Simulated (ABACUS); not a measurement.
# Energy of MnO$_{2}$ along an even scaling of the cell

System: MnO$_{2}$ (P-3m1, 3 atoms in the cell).
Method: Kohn-Sham DFT of a periodic cell, PBE, PseudoDojo NC SR 0.4.1 PBE standard, spin-polarised (ABACUS 3.10.1).

The 7 runs differ only in the geometry, by an even scaling of the cell at fixed fractional positions. The structure derives from a Materials Project entry.

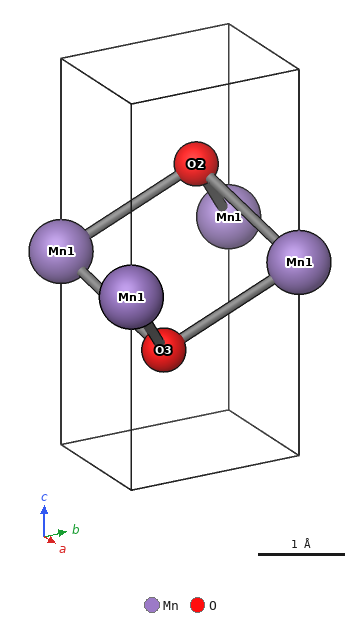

Figure 1. The structure of run 4 (ball-and-stick view of the cell of the calculation, seen slightly off an axis; atoms are numbered from 1 in the order of the input).

## Input file of run 4
```
INPUT_PARAMETERS
suffix              MnO2
calculation         scf
basis_type          lcao
pseudo_dir          ./
orbital_dir         ./
symmetry            1
dft_functional      pbe
ecutwfc             100
pseudo_rcut         10
nspin               2
nbands              20
ks_solver           genelpa
smearing_method     fd
smearing_sigma      0.00367493
scf_thr             1e-07
scf_nmax            100
mixing_type         broyden
mixing_beta         0.4
cal_force           1
cal_stress          1
out_mul             1
```

## File STRU of run 4
```
ATOMIC_SPECIES
Mn 54.9380 Mn.upf
O 15.9990 O.upf

NUMERICAL_ORBITAL
Mn_confined-atom_7au_3s2p2d1f.orb
O_confined-atom_6au_2s2p1d.orb

LATTICE_CONSTANT
1.8897261246

LATTICE_VECTORS
2.8565781804 0.0000000000 0.0000000000
-1.4282890902 2.4738692722 0.0000000000
0.0000000000 0.0000000000 4.6013740589

ATOMIC_POSITIONS
Direct

Mn
0.0
1
0.0000000000 0.0000000000 0.5000000000 1 1 1 mag 4

O
0.0
2
0.3333333333 0.6666666667 0.7062925700 1 1 1 mag 0
0.6666666667 0.3333333333 0.2937074300 1 1 1 mag 0
```

## File KPT of run 4
```
K_POINTS
0
Gamma
11 11 6 0 0 0
```

Command:
```bash
OMP_NUM_THREADS=1 mpirun -np 4 abacus > log
```

Run 5 differs from it as follows:
```diff
-2.8565781804 0.0000000000 0.0000000000
--1.4282890902 2.4738692722 0.0000000000
-0.0000000000 0.0000000000 4.6013740589
+2.8754964680 0.0000000000 0.0000000000
+-1.4377482340 2.4902529899 0.0000000000
+0.0000000000 0.0000000000 4.6318476229
```

## Results, with one run withheld

```tsv
run	volume per atom (Å³)	free energy per atom, from the lowest run given (meV)	pressure (GPa)	gap on the mesh (eV)
1	10.189	57.35	20.54	0.69
2	10.405	33.23	15.10	0.78
3	10.622	16.22	10.22	0.85
4	10.839	5.36	5.84	0.93
5	11.056	?	?	?
6	11.273	0.00	−1.59	1.07
7	11.489	4.34	−4.74	1.13
```

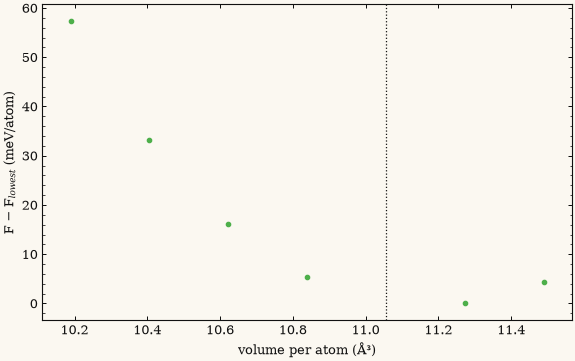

Figure 2. Free energy per atom of the runs given; the dotted line marks run 5.

Fit the runs given and predict run 5.

A cubic polynomial in V^(−2/3) (the Birch–Murnaghan form), fitted to the 6 runs given, misses them by at most 0.06 meV per atom. With x = V^(−2/3) − 0.20484 Å⁻², it reads F = 7.4386 + 3374.8 x + 3.6216e+05 x² + 7.0005e+05 x³ (meV per atom). At run 5 it gives 0.18 meV per atom, and the run itself gives 0.19. The slope of the fit gives a pressure −dF/dV of 1.90 GPa there, and the run prints 1.92 GPa. The fit has its minimum at 11.171 Å³ per atom, where V d²F/dV² gives 180 GPa. Cell shape and fractional positions are held, so this is the stiffness under even scaling; the relaxed bulk modulus wasn't computed and can be far lower in a crystal of layers, chains or molecules like this one. The gap on the mesh goes, without turning, from 0.69 eV in run 1 to 1.13 eV in run 7; run 5 has 1.00 eV. These are gaps of this functional on this mesh, which can miss the band edges; they aren't the measured gap.

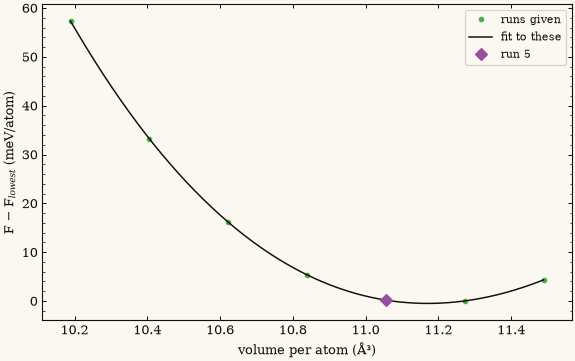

Figure 3. The fit and the withheld run.

## Some lines of the output (run 5)
```
[...]
 E_Fermi        0.5951751437         8.0977732622
 E_Fermi        0.5951918261         8.0980002380
 E_Fermi        0.5952091124         8.0982354306
 E_Fermi        0.5952118153         8.0982722052
 E_Fermi        0.5952122395         8.0982779761
 E_Fermi        0.5952120935         8.0982759905
 E_Fermi        0.5952123494         8.0982794713
 E_Fermi        0.5952125625         8.0982823717
 E_KS(sigma->0) -284.0131025799      -3864.1965017456
 E_Fermi        0.5952126686         8.0982838143
 final etot is -3864.1965025 eV
 EFERMI = 8.0982838143 eV
 TOTAL-PRESSURE: 19.222299 KBAR
 !FINAL_ETOT_IS -3864.1965024642668141 eV
```

Notes: Points of doubt noted for this run: home made orbitals. Semilocal DFT without U tends to delocalise the d electrons of such compounds and to underestimate the gap.

Wall-clock times with 3 atoms in the input: PBE equation of state (6 runs), 19 to 21 s each; PBE single point, 20 s. They ran on 4 MPI ranks of AMD EPYC 7B13 (Zen 3). The times give a sense of scale, and aren't a controlled comparison. The hosts were shared, so the times are rough.
